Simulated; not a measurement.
The calculation's input:

```
crystal:
  lattice:
    - [3.1699334333, 0.0, 0.0]
    - [-1.5849667167, 2.7452428816, 0.0]
    - [0.0, 0.0, 12.4913127957]
  atoms:
    - { symbol: W, position: [0.3333333333, 0.6666666667, 0.7501134825] }
    - { symbol: W, position: [0.6666666667, 0.3333333333, 0.2498865175] }
    - { symbol: S, position: [0.3333333333, 0.6666666667, 0.1247807871] }
    - { symbol: S, position: [0.6666666667, 0.3333333333, 0.6250080566] }
    - { symbol: S, position: [0.3333333333, 0.6666666667, 0.3749919434] }
    - { symbol: S, position: [0.6666666667, 0.3333333333, 0.8752192129] }
kpoints:
  mp_grid: { grid: [6, 6, 2] }
hamiltonian:
  xc: hse06
scf:
  occupations: { method: fixed }
  n_extra_bands: 5
output:
  forces: true
  stress: true
  eigenvalues: true
  write_density: true
  write_potential: true
  elf: true
  volumetric_format: npy
```

Run with:

```sh
dft run input.yaml --threads 4 --pin off --max-ram 4608MiB --backend cpu --events-out ev --progress --plain --runs-dir out
```

Below, planes, directions and counts refer to the conventional cell (a = 3.17 Å, b = 3.17 Å, c = 12.49 Å, α = 90.00°, β = 90.00°, γ = 120.00°).

Space group P6₃/mmc (the run itself found P-3m1); a cell that goes back to a database of computed crystals (as listed there, or changed since), not necessarily the ambient phase; started from the database structure prototype, which need not be the ambient phase.

Computed with an electronic-structure code, DFT, HSE06, plane waves, PAW.

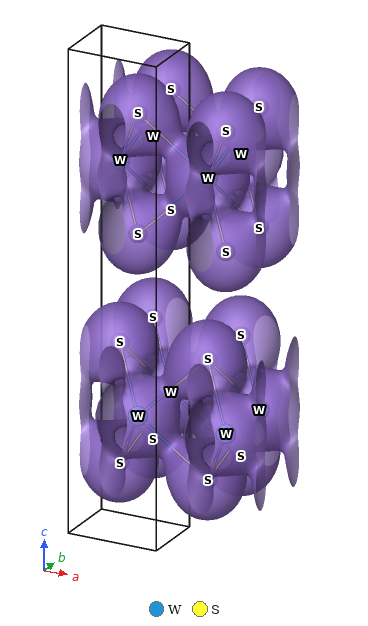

WS$_{2}$. Isosurface of the valence electron density at 0.5 e/Å³ (purple), seen slightly off an axis. Sticks mark near contacts.

In a PAW calculation such maps are meaningful between the atoms, not at the nuclei.

Q: Which contacts does the surface bridge?

A: At this value the density is joined into sheets; it holds about 70 % of the electrons treated as valence (semicore included). It bridges the shortest W–S (2.41 Å) contacts, where the density stays above the isovalue. On the grid the lowest density along these lines, outside the cores, is 0.64 e/Å³ (W–S, 2.41 Å).

Timing: the HSE06 single point behind this (6 atoms in its input) needed 40 s on 4 threads of Arm Neoverse N1, with a peak memory of 1.8 GiB. The host was shared, and the program was a development build.
